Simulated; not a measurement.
## What a change does: single-point calculation on SnPbTeSe

System: SnPbTeSe (4 atoms in the cell).
Method of the first run: DFT PBE, scalar-relativistic, plane waves, PAW, no spin polarisation.

The structure derives from a Materials Project entry. Text and figures count atoms from 1; the logs count them from 0 in places.

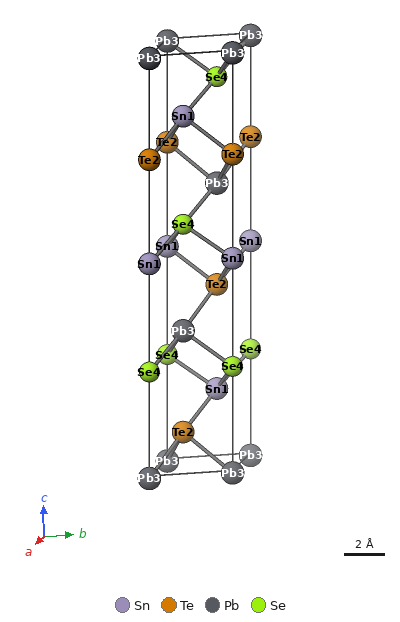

Fig. 1: The structure as given in the input (ball-and-stick view of the cell 3 times as large as that of the calculation, set on its symmetry axes, seen slightly off an axis; atoms are numbered from 1 in the order of the input). Near neighbours in the crystal (not all of them lie inside the picture): Sn has 3 Se at 3.07 Å and 3 Te at 3.18 Å; Te has 3 Pb at 3.27 Å and 3 Sn at 3.18 Å; Pb has 3 Se at 3.11 Å and 3 Te at 3.27 Å; Se has 3 Pb at 3.11 Å and 3 Sn at 3.07 Å.

## Input file, the first run
```yaml
crystal:
  lattice:
    - [2.2320421936, 1.2886701613, 7.2922539591]
    - [-2.2320421936, 1.2886701613, 7.2922539591]
    - [0.0, -2.5773403227, 7.2922539591]
  atoms:
    - { symbol: Sn, position: [0.4948629189, 0.4948629189, 0.4948629189] }
    - { symbol: Te, position: [0.2469855472, 0.2469855472, 0.2469855472] }
    - { symbol: Pb, position: [0.0058252358, 0.0058252358, 0.0058252358] }
    - { symbol: Se, position: [0.7523262981, 0.7523262981, 0.7523262981] }
basis:
  ecutwfc: 420
kpoints:
  mp_grid: { grid: [12, 12, 12] }
hamiltonian:
  xc: pbe
scf:
  occupations: { method: gaussian, width: 0.03 }
output:
  forces: true
  stress: true
  eigenvalues: true
  write_density: true
  write_potential: true
  elf: true
  volumetric_format: npy
```

Launched with:
```bash
dft run input.yaml --threads 1 --pin off --max-ram 2048MiB --backend cpu --events-out ev --progress --plain --runs-dir out
```

Hardware: 1 thread of Arm Neoverse V1, 24 GiB of memory available, shared host.

## Output, shortened to warnings, some set-up lines, iterations and results (the first run)
```
Basis set: ecut = 420 eV, 2467 PW (Γ), FFT grids on a1−a2, a2, −a2+a3, exchange–correlation on 60×108×60 points (8 copies of the dense FFT grid, shifted against one another)
Symmetry: 6 space group operations
k-points: 189 of 1728 (time reversal used)
Initial density: superposition of atomic densities (neutral atoms: chi_scale 0, normalization atom), corrected by the library's trained network
[...]
SCF iter   1: F=—  HF=-30381.319049 eV  |F-HF|=—  |Δ(HF+E_count)|=         —  Δρ=1.01e-3  dr2=3.62e-3  ethr=1.77e-3  ⟨swp⟩=8.8  Hψ=30457  notcnv=0
SCF iter   2: F=—  HF=-30381.316329 eV  |F-HF|=—  |Δ(HF+E_count)|=   2.72e-3  Δρ=4.75e-4  dr2=2.18e-4  ethr=6.03e-6  ⟨swp⟩=2.1  Hψ=14568  notcnv=0  defer=130
SCF iter   3: F=—  HF=-30381.316367 eV  |F-HF|=—  |Δ(HF+E_count)|=   3.73e-5  Δρ=2.54e-4  dr2=6.28e-5  ethr=3.64e-7  ⟨swp⟩=2.0  Hψ=12202  notcnv=0  defer=130
SCF iter   4: F=—  HF=-30381.316423 eV  |F-HF|=—  |Δ(HF+E_count)|=   5.61e-5  Δρ=8.18e-5  dr2=8.88e-6  ethr=1.05e-7  ⟨swp⟩=2.6  Hψ=9701  notcnv=0  defer=130
SCF iter   5: F=—  HF=-30381.316430 eV  |F-HF|=—  |Δ(HF+E_count)|=   7.18e-6  Δρ=2.62e-5  dr2=1.04e-6  ethr=1.48e-8  ⟨swp⟩=2.0  Hψ=12202  notcnv=0  defer=130
SCF iter   6: F=-30381.316431 eV  HF=-30381.316431 eV  |F-HF|=7.46e-8  |Δ(HF+E_count)|=   1.27e-6  Δρ=5.89e-6  dr2=6.72e-8  ethr=1.67e-10  ⟨swp⟩=12.8  Hψ=54013  notcnv=0
SCF 1 converged in 6 iterations: F = -30381.316431 eV  dr2 = 6.72e-8
SCF converged after 6 iterations
Free energy (F): -30381.316431 eV
Harris-Foulkes:  -30381.316431 eV  (|F-HF|=7.46e-8)
Internal energy: -30381.316431 eV  (E = F + TS)
E sigma→0 (E₀):  -30381.316431 eV
Fermi energy:    8.706451 eV
--- Per-component energies (eV) ---
  E_band       = -815.617642
  E_kinetic    = 769.749963
  E_local      = -5863.635685  (includes V_loc(G=0)·N_el)
  E_nonlocal   = -588.895821
  E_hartree    = 3070.172781
  E_xc         = -832.380986
  E_vxc        = -430.867544  (∫ρ·V_xc dr)
  E_paw        = -21110.229056  (= ΣΔE_a)
  E_vpaw       = -842.311183  (= ΣTr[D̂ρ^β])
  E_aug_tail   = -0.000719  (compensation charges beyond the density's cutoff)
  E_ewald      = -5826.096908
  E_smearing   = -0.000000  (= −TS)
  E_closure    = 0.000000  (closes the sum)
  Σ components = -30381.316431   (vs F -30381.316431, Δ=0.00e0)
--- Forces (eV/Å), atoms counted from 1 ---
  atom   1  Sn     0.00000000    -0.00000000     0.00394431
  atom   2  Te     0.00000000     0.00000000    -0.00360490
  atom   3  Pb     0.00000000    -0.00000000     0.00357724
  atom   4  Se     0.00000000     0.00000000    -0.00386692
  max |Σ_I F_I| component: 4.97e-5 eV/Å
--- Stress (GPa, compression-positive) ---
        0.008703       0.000000       0.000000
        0.000000       0.008703       0.000000
        0.000000       0.000000       0.007529
  P = ⅓ Tr σ = 0.0083 GPa (0.083 kbar)
```

The input of the second run differs as follows (lines with − go, lines with + come):
```diff
-  mp_grid: { grid: [12, 12, 12] }
+  mp_grid: { grid: [9, 9, 9] }
```

How does the second run compare with the first run?

The free energy of the second run is 0.24 meV per atom lower, which measures how much it depends on this numerical setting. The gap on the mesh goes from 0.21 to 0.29 eV. The number of SCF iterations is the same. The irreducible k-points go from 189 to 85. On the same kind of shared host the second run took about 0.46 times as long.

## Output, shortened to warnings, some set-up lines, iterations and results (the second run)
```
Basis set: ecut = 420 eV, 2467 PW (Γ), FFT grids on a1−a2, a2, −a2+a3, exchange–correlation on 60×108×60 points (8 copies of the dense FFT grid, shifted against one another)
Symmetry: 6 space group operations
k-points: 85 of 729 (time reversal used)
Initial density: superposition of atomic densities (neutral atoms: chi_scale 0, normalization atom), corrected by the library's trained network
[...]
SCF iter   1: F=—  HF=-30381.319995 eV  |F-HF|=—  |Δ(HF+E_count)|=         —  Δρ=1.01e-3  dr2=3.60e-3  ethr=1.77e-3  ⟨swp⟩=8.9  Hψ=13722  notcnv=0
SCF iter   2: F=—  HF=-30381.317307 eV  |F-HF|=—  |Δ(HF+E_count)|=   2.69e-3  Δρ=4.68e-4  dr2=2.13e-4  ethr=6.01e-6  ⟨swp⟩=2.1  Hψ=6531  notcnv=0  defer=65
SCF iter   3: F=—  HF=-30381.317344 eV  |F-HF|=—  |Δ(HF+E_count)|=   3.75e-5  Δρ=2.49e-4  dr2=6.02e-5  ethr=3.55e-7  ⟨swp⟩=2.0  Hψ=5485  notcnv=0  defer=65
SCF iter   4: F=—  HF=-30381.317399 eV  |F-HF|=—  |Δ(HF+E_count)|=   5.50e-5  Δρ=8.19e-5  dr2=8.77e-6  ethr=1.00e-7  ⟨swp⟩=2.5  Hψ=4312  notcnv=0  defer=65
SCF iter   5: F=—  HF=-30381.317407 eV  |F-HF|=—  |Δ(HF+E_count)|=   7.38e-6  Δρ=2.60e-5  dr2=1.01e-6  ethr=1.46e-8  ⟨swp⟩=2.0  Hψ=5486  notcnv=0  defer=65
SCF iter   6: F=-30381.317408 eV  HF=-30381.317408 eV  |F-HF|=7.09e-8  |Δ(HF+E_count)|=   1.25e-6  Δρ=5.81e-6  dr2=6.55e-8  ethr=1.67e-10  ⟨swp⟩=12.6  Hψ=24462  notcnv=0
SCF 1 converged in 6 iterations: F = -30381.317408 eV  dr2 = 6.55e-8
SCF converged after 6 iterations
Free energy (F): -30381.317408 eV
Harris-Foulkes:  -30381.317408 eV  (|F-HF|=7.09e-8)
Internal energy: -30381.317408 eV  (E = F + TS)
E sigma→0 (E₀):  -30381.317408 eV
Fermi energy:    8.738863 eV
--- Per-component energies (eV) ---
  E_band       = -815.659056
  E_kinetic    = 769.738657
  E_local      = -5863.590901  (includes V_loc(G=0)·N_el)
  E_nonlocal   = -588.893771
  E_hartree    = 3070.139247
  E_xc         = -832.371407
  E_vxc        = -430.856248  (∫ρ·V_xc dr)
  E_paw        = -21110.241606  (= ΣΔE_a)
  E_vpaw       = -842.332603  (= ΣTr[D̂ρ^β])
  E_aug_tail   = -0.000719  (compensation charges beyond the density's cutoff)
  E_ewald      = -5826.096908
  E_smearing   = -0.000000  (= −TS)
  E_closure    = -0.000000  (closes the sum)
  Σ components = -30381.317408   (vs F -30381.317408, Δ=0.00e0)
--- Forces (eV/Å), atoms counted from 1 ---
  atom   1  Sn     0.00000000    -0.00000000     0.00324969
  atom   2  Te     0.00000000     0.00000000    -0.00386463
  atom   3  Pb     0.00000000    -0.00000000     0.00405289
  atom   4  Se     0.00000000     0.00000000    -0.00338917
  max |Σ_I F_I| component: 4.88e-5 eV/Å
--- Stress (GPa, compression-positive) ---
       -0.002379       0.000000       0.000000
        0.000000      -0.002379      -0.000000
        0.000000      -0.000000      -0.002178
  P = ⅓ Tr σ = -0.0023 GPa (-0.023 kbar)
```

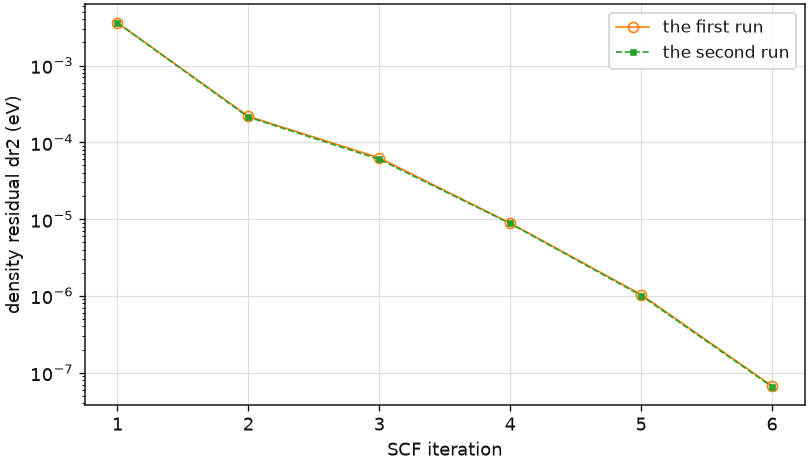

Fig. 2: Convergence of the two runs: density residual dr2 against the SCF iteration. The first run takes 6 iterations in all, and the second run takes 6.

## The two runs side by side

| quantity | the first run | the second run |
| --- | --- | --- |
| outcome | converged | converged |
| free energy per atom (eV) | −7595.3291 | −7595.3294 |
| gap on the mesh (eV) | 0.21 | 0.29 |
| pressure (GPa) | 0.01 | 0.00 |
| largest force (eV/Å) | 0.004 | 0.004 |
| SCF iterations | 6 | 6 |
| irreducible k-points | 189 | 85 |
| plane waves at Γ | 2467 | 2467 |
| wall time (shared host) | 2 min | 55 s |

For both runs: Spin–orbit coupling is left out, which matters for Pb.
